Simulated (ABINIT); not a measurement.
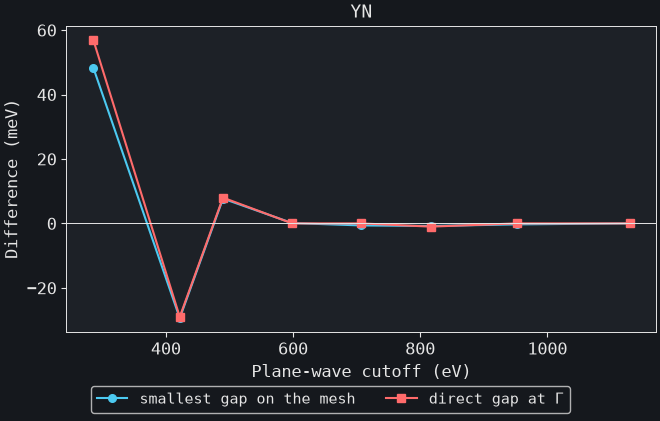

Gaps of rocksalt YN, space group Fm-3m, 2 atoms in the primitive cell (cubic a = 4.877 Å) as the plane-wave cutoff is raised, all else fixed. The plot shows differences from the last run. The cell is at −6 GPa in LDA. Method: LDA, JTH PAW LDA v2.0, no spin polarisation, no spin-orbit coupling, 9×9×9 k mesh (ABINIT).

Question: How well are these gaps converged with the plane-wave cutoff?

Answer: The smallest gap on the mesh starts +48 meV from the last run and stays within 10 meV of it from 489.8 eV on. The direct gap at Γ starts +57 meV from the last run and stays within 10 meV of it from 489.8 eV on.

| plane-wave cutoff | smallest gap on the mesh (eV) | direct gap at Γ (eV) |
| --- | --- | --- |
| 285.7 eV | 0.193 | 3.128 |
| 421.8 eV | 0.115 | 3.042 |
| 489.8 eV | 0.152 | 3.079 |
| 598.7 eV | 0.145 | 3.071 |
| 707.5 eV | 0.144 | 3.071 |
| 816.3 eV | 0.144 | 3.070 |
| 952.4 eV | 0.144 | 3.071 |
| 1129 eV | 0.145 | 3.071 |

LDA, GGA and most meta-GGA functionals understate gaps.

Timing: 8 timed runs behind this (LDA single point; inputs of 2 atoms) needed 6 to 36 s of wall time each (median 16 s), on one thread of Arm Neoverse V1. Launch command: `abinit run.abi > log 2>&1`. The hosts were shared with other jobs, which can slow a run.
